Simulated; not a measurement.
HgF: several calculations on one system

## 1. Relaxation

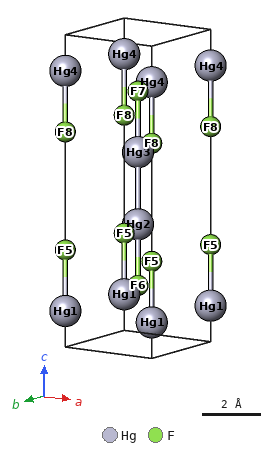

This is the input geometry for a relaxation of crystalline HgF (set up in I4/mmm). A ball-and-stick model of the cell of the calculation, seen from a free direction.

Case: uniaxial strain along c of +1.5 %; a, b and atoms relaxed.

All numbers below come from DFT r2SCAN, scalar-relativistic, plane waves, PAW.

Input file:
```yaml
crystal:
  lattice:
    - [3.6572207469, 0.0, 0.0]
    - [0.0, 3.6572207469, 0.0]
    - [0.0, 0.0, 11.1355460345]
  atoms:
    - { symbol: Hg, position: [0.0, 0.0, 0.1155237785] }
    - { symbol: Hg, position: [0.5, 0.5, 0.3844762215] }
    - { symbol: Hg, position: [0.5, 0.5, 0.6155237785] }
    - { symbol: Hg, position: [0.0, 0.0, 0.8844762215] }
    - { symbol: F, position: [0.0, 0.0, 0.3109911026] }
    - { symbol: F, position: [0.5, 0.5, 0.1890088974] }
    - { symbol: F, position: [0.5, 0.5, 0.8109911026] }
    - { symbol: F, position: [0.0, 0.0, 0.6890088974] }
basis:
  ecutwfc: 500
kpoints:
  mp_grid: { grid: [8, 8, 4] }
hamiltonian:
  xc: r2scan
scf:
  occupations: { method: gaussian, width: 0.02 }
output:
  forces: true
  stress: true
  eigenvalues: true
  write_density: true
  write_potential: true
  elf: true
  volumetric_format: npy
relax:
  adjacent_minimum: "off"
  f_tol: 0.008
  max_steps: 40
  cell: { stress_tol: 0.015, fix: [c, angles] }
```

Run as
```bash
dft run input.yaml --threads 1 --pin off --max-ram 2560MiB --backend cpu --events-out ev --progress --plain --runs-dir out
```

Q: Where does the relaxation end?

A: The energy falls by 1.7 meV per atom in 3 accepted moves (5 points after the start). The largest force component goes from 0.15 to 0.0037 eV/Å. The pressure goes from −1.63 to −0.70 GPa. The line search rejected the trial step at point 1 of the run, counted from 0. At 1 point the geometry stayed and the basis and grid were re-selected for the new cell (energy shift of 0.1 meV per atom at most each time). The largest moves relative to the cell, 0.029 Å, are those of F5, F6, F7 and F8. F7 goes along −c. By element the largest moves are F 0.029 Å, Hg 0.011 Å. The volume changes by −1.1 %, with a = b 3.657 → 3.637 Å (−0.5 %), c unchanged at 11.136 Å. Near-neighbour distances that change, for instance: Hg1–Hg4 2.573 → 2.551 Å, Hg1–F5 2.177 → 2.159 Å. The space group stays I4/mmm (No. 139).

Limits of the set-up: without a dispersion correction the spacing of layers or molecules that only dispersion holds together is unreliable.

## 2. Relaxation

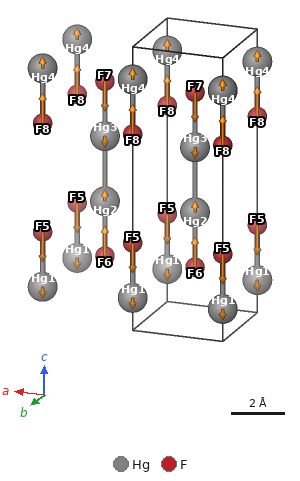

A relaxation of a crystal of HgF (set up in I4/mmm). The starting structure is drawn; orange arrows show the displacements (the part carried along by the change of the cell is left out), magnified 50 times.

Style: ball-and-stick. Shown: the cell of the calculation, repeated 2 × 1 × 1 with one cell outlined, from a free direction.

Case: uniaxial strain along c of +3.0 %; a, b and atoms relaxed.

The calculation used an electronic-structure code, DFT r2SCAN, scalar-relativistic, plane waves, PAW. (plane-wave cutoff 500 eV; k-point mesh 8 × 8 × 4; occupations gaussian; smearing width 0.02 eV; no spin polarisation; cell relaxed at fixed c, angles; force threshold 0.008 eV/Å; at most 40 steps)

Which element moves most?

Answer. Fluorine: up to 0.024 Å, against 0.010 Å for mercury.

Describe the change and its energy.

Answer. The energy falls by 2.0 meV per atom in 4 accepted moves (5 points after the start). The largest force component goes from 0.14 to 0.00013 eV/Å. The pressure goes from −2.64 to −1.46 GPa. At 1 point the geometry stayed and the basis and grid were re-selected for the new cell (energy shift of 0.2 meV per atom at most each time). The largest moves relative to the cell, 0.024 Å, are those of F5, F6, F7 and F8. F6 goes along +c. By element the largest moves are F 0.024 Å, Hg 0.010 Å. Cell: a = b 3.643 → 3.605 Å (−1.1 %), c unchanged at 11.300 Å. Volume −2.1 %. Near-neighbour distances that change, for instance: Hg1–Hg4 2.588 → 2.569 Å, Hg1–F5 2.191 → 2.176 Å. The space group stays I4/mmm (No. 139). The run took 5.1 min on 1 thread of Arm Neoverse V1 (shared host), peak memory 0.88 GiB.

Limits of the set-up: without a dispersion correction the spacing of layers or molecules that only dispersion holds together is unreliable.

## 3. A change

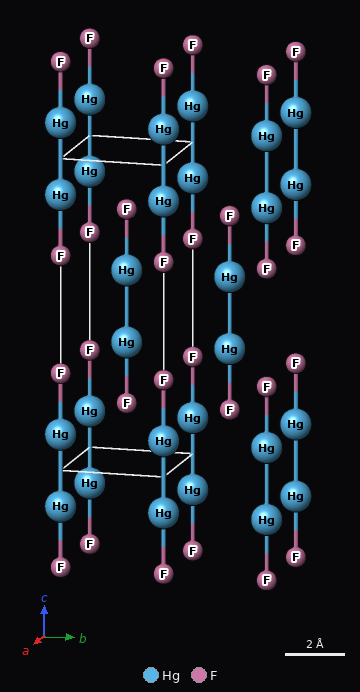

Reference structure: solid HgF (set up in I4/mmm). Style: ball-and-stick. Shown: the cell of the calculation, repeated 1 × 2 × 1 with one cell outlined, slightly off an axis.

Method: DFT r2SCAN, scalar-relativistic, plane waves, PAW. (plane-wave cutoff 500 eV; k-point mesh 8 × 8 × 4; occupations gaussian; smearing width 0.02 eV; no spin polarisation)

Change: Uniaxial strain along c, −3.0 %, is applied. The a and b axes and the atoms are relaxed.

Input
```yaml
crystal:
  lattice:
    - [3.6985193501, 0.0, 0.0]
    - [0.0, 3.6985193501, 0.0]
    - [0.0, 0.0, 10.6418518753]
  atoms:
    - { symbol: Hg, position: [0.0, 0.0, 0.1166541869] }
    - { symbol: Hg, position: [0.5, 0.5, 0.3833458131] }
    - { symbol: Hg, position: [0.5, 0.5, 0.6166541869] }
    - { symbol: Hg, position: [0.0, 0.0, 0.8833458131] }
    - { symbol: F, position: [0.0, 0.0, 0.3138859904] }
    - { symbol: F, position: [0.5, 0.5, 0.1861140096] }
    - { symbol: F, position: [0.5, 0.5, 0.8138859904] }
    - { symbol: F, position: [0.0, 0.0, 0.6861140096] }
basis:
  ecutwfc: 500
kpoints:
  mp_grid: { grid: [8, 8, 4] }
hamiltonian:
  xc: r2scan
scf:
  occupations: { method: gaussian, width: 0.02 }
output:
  forces: true
  stress: true
  eigenvalues: true
relax:
  adjacent_minimum: "off"
  f_tol: 0.008
  max_steps: 40
  cell: { stress_tol: 0.015, fix: [c, angles] }
```

Launched with:
```bash
dft run input.yaml --threads 1 --pin off --max-ram 2560MiB --backend cpu --events-out ev --progress --plain --runs-dir out
```

### Predict the response.

The volume changes by +0.9 %, with a = b 3.671 → 3.744 Å (+2.0 %), c 10.971 → 10.642 Å (−3.0 %). The largest moves relative to the cell, 0.066 Å, are those of F5, F6, F7 and F8. F7 goes along +c. By element the largest moves are F 0.066 Å, Hg 0.026 Å. Near-neighbour distances before and after: Hg–Hg 2.535 → 2.510 Å, F–Hg 2.144 → 2.121 Å. The space group stays I4/mmm (No. 139). The energy rises by 6.5 meV per atom. Pressure: 0.0 GPa before, 1.1 GPa after. The principal stresses (compression positive) are 3.5 GPa along c and none across it.

Drawn alike, the variant:

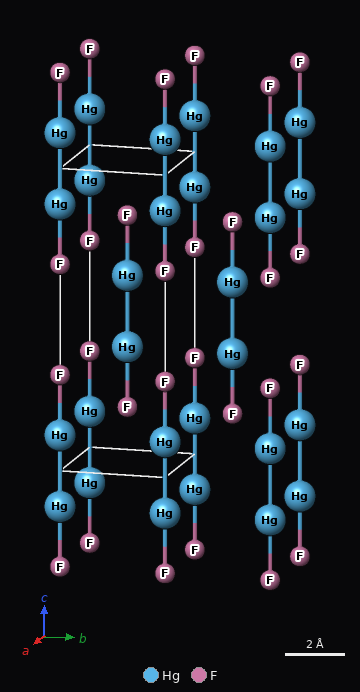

Limits of the set-up: without a dispersion correction the spacing of layers or molecules that only dispersion holds together is unreliable.

## 4. Series

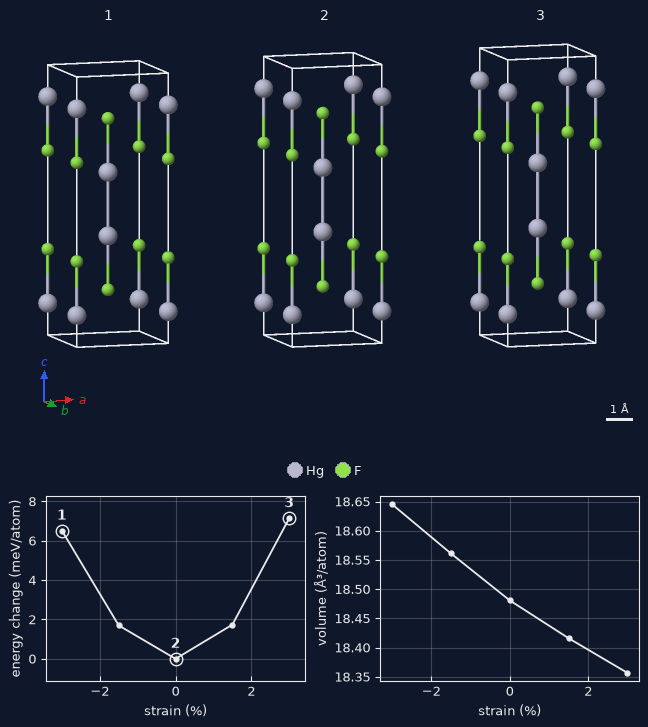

Members of a series of calculations on a crystal of HgF (set up in I4/mmm), marked on the first curve. Style: ball-and-stick. Shown: the cell of the calculation, from a free direction.

These are results of DFT r2SCAN, scalar-relativistic, plane waves, PAW, not measurements. (plane-wave cutoff 500 eV; k-point mesh 8 × 8 × 4; occupations gaussian; smearing width 0.02 eV; no spin polarisation)

Question: Describe the series.

Answer: Uniaxial strain along c; a, b and atoms relaxed. 1 (strain −3.0 %): energy change 6.5 meV/atom, volume 18.65 Å³ per atom. 2 (strain 0.0 %): energy change 0.0 meV/atom, volume 18.48 Å³ per atom. 3 (strain 3.0 %): energy change 7.1 meV/atom, volume 18.36 Å³ per atom. The rest compares 1 with 3. The drawn cell changes as follows: a = b 3.744 → 3.605 Å (−3.7 %), c 10.642 → 11.300 Å (+6.2 %); the volume changes by −1.5 %. Some distances before and after: Hg–Hg 2.510 → 2.569 Å, F–Hg 2.121 → 2.176 Å.

Limits of the set-up: without a dispersion correction the spacing of layers or molecules that only dispersion holds together is unreliable.
